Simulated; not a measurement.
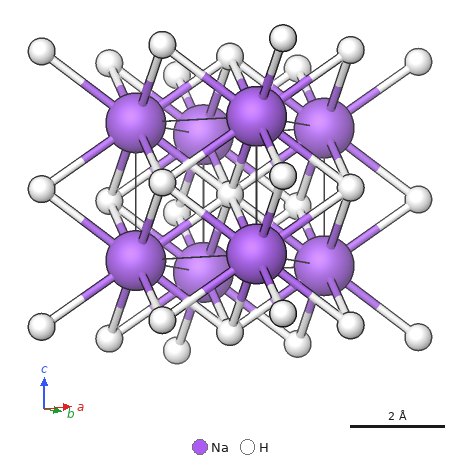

The starting point is a symmetric starting cell of NaH. The picture is a ball-and-stick view of the cell of the calculation, seen from a free direction.

All numbers below come from DFT PBE, scalar-relativistic, plane waves, PAW. Settings: plane-wave cutoff 420 eV; k-point mesh 10 × 10 × 10; occupations gaussian; smearing width 0.02 eV; no spin polarisation.

Now this is done to it. All lengths are scaled by −1.5 % (volume −4.3 %), the atoms keeping their fractional coordinates. No relaxation follows. The starting cell wasn't computed here and needn't be at equilibrium, so the pressure needn't be due to the change alone.

> Predict the response.

The pressure is 1.4 GPa (not all of it need come from the change, since the unchanged cell can be under pressure at this level too). All forces vanish by symmetry. Among the bonded contacts that change: H–Na 2.559 → 2.522 Å. The space group stays Pm-3m (No. 221).

The changed structure in the same view:

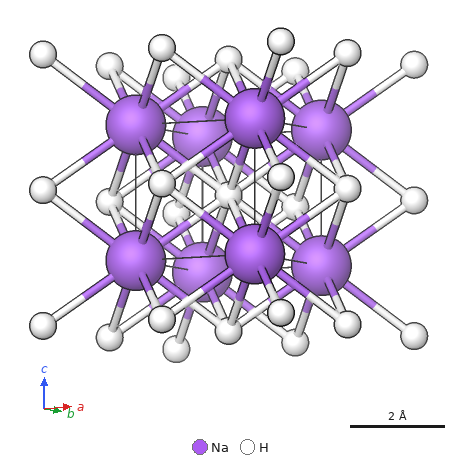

The PBE single point behind this (2 atoms in its input) needed 1.9 s of wall time on one thread (processor not recorded). Launch command: `dft run input.yaml --threads 1 --pin off --max-ram 1331MiB --backend cpu --events-out ev --progress --plain --runs-dir out`. The program was a development build.
